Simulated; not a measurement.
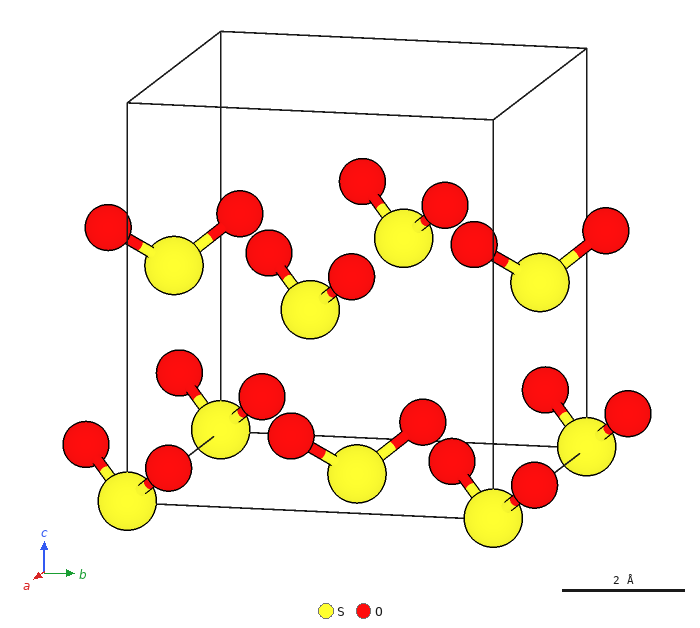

Crystal structure, ball-and-stick style, seen slightly off an axis. The lines enclose the conventional unit cell; boundary atoms appear with their images. Finite groups of bonded atoms are drawn whole. Cell: a = 6.45 Å, b = 6.23 Å, c = 6.73 Å, α = 90.00°, β = 90.00°, γ = 90.00°.

Starting structure: a measured structure from the Crystallography Open Database. Earlier steps of the study, as a rule a relaxation of our own, may have changed the cell and positions, so they can lie some per cent off the listed ones. The program was used for an electronic-structure calculation on it.

> Notes on the structure:

The material is SO2. Its lattice is base-centred orthorhombic, its space group Aea2 (No. 41). Atoms per cell: 12 (4 S, 8 O). S bonds to two O in a bent arrangement at about 1.5 Å. Each O has one S at about 1.5 Å. The bonds build separate SO2 groups.

Calculation details: DFT PBE, scalar-relativistic, plane waves, PAW; plane waves up to 420 eV, k-points about 0.23 Å⁻¹ apart, Gaussian smearing of 0.05 eV, no spin polarisation.

> What is the band gap, if any?

A semiconductor at this level, with a gap of 2.97 eV, indirect.

> What charge does Bader's analysis assign to each element?

S +2.36 e; O -1.18 e.

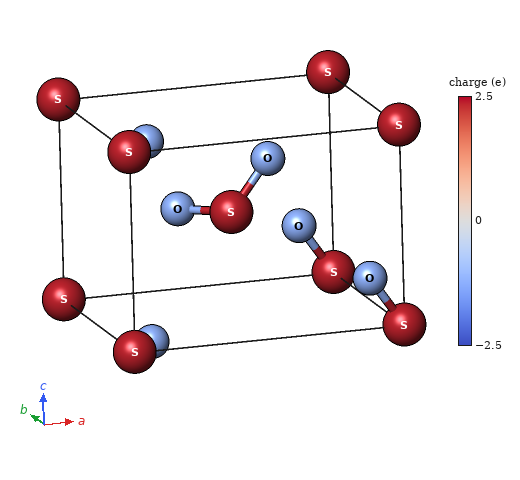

The atoms coloured by those charges. The run's cell of 6 atoms is drawn, so axes and origin can differ from the first picture.

> Is the geometry at rest?

Yes. All forces vanish to within 0.01 eV/Å. The pressure is 0.0 GPa, close to zero.

The PBE single point behind this (6 atoms in its input) needed 38 s on 4 threads of Arm Neoverse V2, with a peak memory of 0.67 GiB. Command: `dft run input.yaml --threads 4 --pin off --max-ram 7168MiB --backend cpu --events-out ev --progress --plain --runs-dir out`. The host was shared, and the program was a development build.
